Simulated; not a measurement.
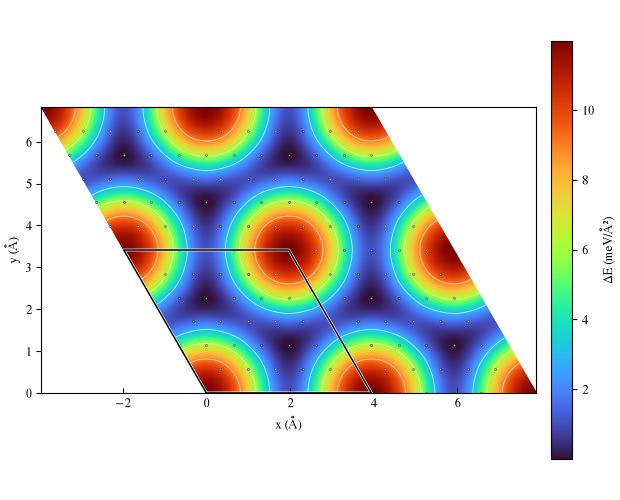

A bilayer of two TePt sheets, the upper one turned by 180 degrees about the normal (8 atoms in the cell). 
- The upper layer of a bilayer is slid over the lower one; relaxed at each slide: the heights of all atoms; the origin of the map has Te5 above Te4.
- Places are given modulo a cell vector. The map is drawn in real space over the plane of the slide.
- Grid: 6 × 6 points; 7 points were computed and 29 follow by symmetry.
- Energies: meV/Å², counted from the lowest grid point.
- Computed with DFT PBE+D3(BJ), scalar-relativistic, plane waves, PAW. Settings: cutoff 420 eV, k-mesh 9×9×1, gaussian smearing 0.1 eV, no spin polarisation.

Drawn: a smooth colour map with a few white contour lines, dots at the grid points, the outline of one cell of the 2 × 2 shown. Between grid points the surface is interpolated.

The lowest grid point is at (2/6, 4/6) of the cell vectors; the map holds 2 wells of about this depth. The highest grid point, (0/6, 0/6) of the cell vectors, lies 12.0 meV/Å² above the lowest. On the interpolated surface the easiest way out of the lowest well to a well of about the same depth near (4/6, 2/6) of the cell vectors passes a barrier of about 1 meV/Å². Facing atoms of the upper layer at the lowest point: Te above Pt of a deeper plane, the Pt behind them above Pt; at the highest: Te above Te, the Pt behind them above Pt. The relaxed distance between the facing planes is 2.85 Å at the lowest and 3.28 Å at the highest point.

The scan is repeated rigidly (the distance between the facing planes is held at 3.43 Å); all else is set up alike. At a held distance the lowest stacking need not be the one that binds best once the distance relaxes.

> What does this change do to the map?

The lowest place stays at (2/6, 4/6) of the cell vectors. The span from the lowest to the highest grid point shrinks from 12.0 to 3.9 meV/Å². In the new map: facing atoms of the upper layer at the lowest point: Te above Pt of a deeper plane, the Pt behind them above Pt; at the highest: Te above Te, the Pt behind them above Pt.

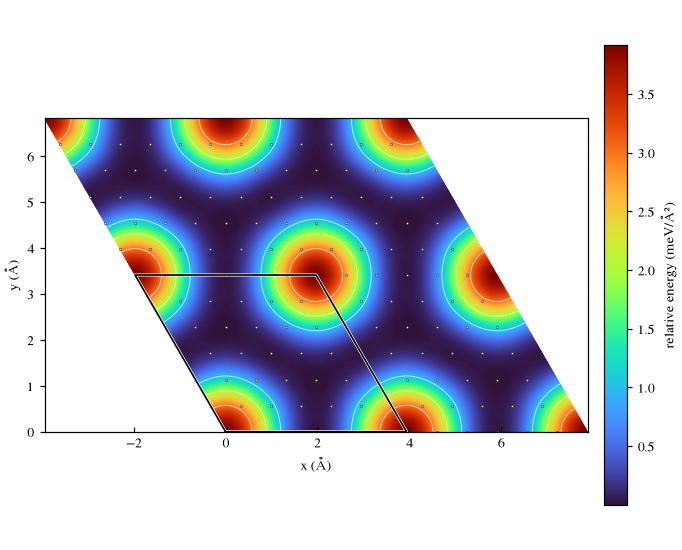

The map after the change, on a colour scale of its own. Drawn: a smooth colour map with a few white contour lines, dots at the grid points, the outline of one cell of the 2 × 2 shown. Between grid points the surface is interpolated.

PAW datasets: the set soft_1.

Of two timed runs behind this (inputs of 8 atoms), the shorter took 2.4 min of wall time and the longer 73 min, on 1 to 4 threads of AMD EPYC 7R43 (Zen 3) or Arm Neoverse V1. Launch command of the longer: `dft run input.yaml --threads 1 --pin off --max-ram 3072MiB --backend cpu --events-out ev --progress --plain --runs-dir out`. The hosts were shared, so the times are rough. The program was a development build.
